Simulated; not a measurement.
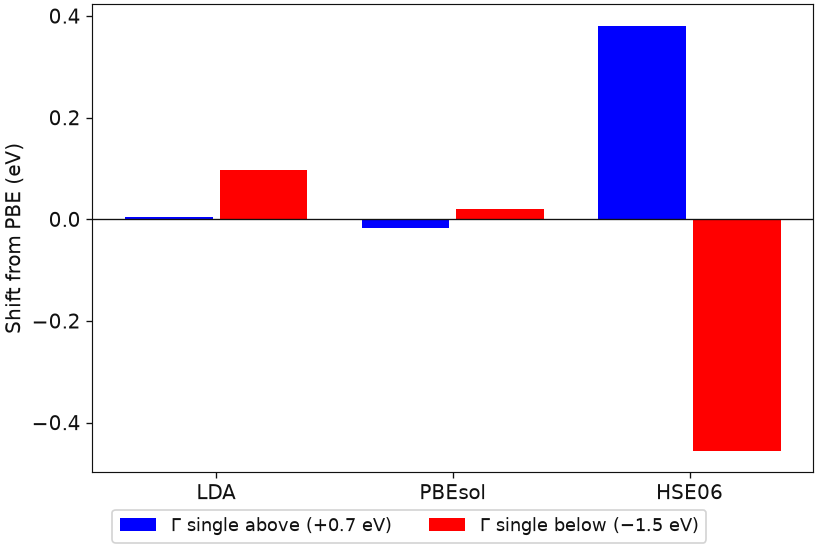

Levels near the Fermi level of TaSi₂, space group P6_422, 9 atoms in the cell (a = 4.784 Å, c = 6.570 Å (hexagonal axes)), a metal, by four methods on one cell, as shifts from PBE. Each level is counted from the Fermi level of its run and named by k point, degeneracy (spin aside) and side; the legend gives its PBE energy.

> Which method departs most from PBE, and how?

HSE06: it moves Γ single above by +0.38 eV and Γ single below by −0.46 eV. Exact exchange pushes filled levels down from the Fermi level and so widens the occupied bands. At these levels the other methods stay within 0.10 eV of PBE.

| method | Γ single above (eV) | Γ single below (eV) |
| --- | --- | --- |
| LDA | 0.74 | −1.39 |
| PBE | 0.74 | −1.49 |
| PBEsol | 0.72 | −1.47 |
| HSE06 | 1.12 | −1.94 |

Settings. LDA: built-in PAW, 7×7×4 k mesh, 420 eV cutoff, Fermi-Dirac smearing of 0.05 eV. PBE: built-in PAW, 5×5×3 k mesh, 420 eV cutoff, Fermi-Dirac smearing of 0.05 eV. PBEsol: built-in PAW, 5×5×3 k mesh, 420 eV cutoff, Fermi-Dirac smearing of 0.05 eV. HSE06: built-in PAW, 4×4×4 k mesh, 420 eV cutoff, Fermi-Dirac smearing of 0.05 eV. No run carries moments or holds spin-orbit coupling.

Spin-orbit coupling is left out, which matters for Ta. LDA, PBEsol and HSE06: the PAW data sets were made with another functional. PBE and PBEsol: the k mesh is thin for a metal, so its Fermi level is uncertain. HSE06: the k mesh is coarse, so the values aren't converged, least of all with exact exchange. The meshes or smearings differ, which moves the Fermi levels.

Wall times with 9 atoms in the input: PBEsol single point, 1.3 s on 4 threads; PBE band structure, 16 s on 4 threads; LDA band structure, 23 s on 4 threads; HSE06 single point, 25 s on one NVIDIA H100 GPU, with 2 threads. They ran on 2 to 4 threads of various AMD EPYC and Arm Neoverse processors, plus one NVIDIA H100 GPU for one of the runs. The times give a sense of scale, and aren't a controlled comparison. The hosts were shared, so the times are rough. The program was a development build.
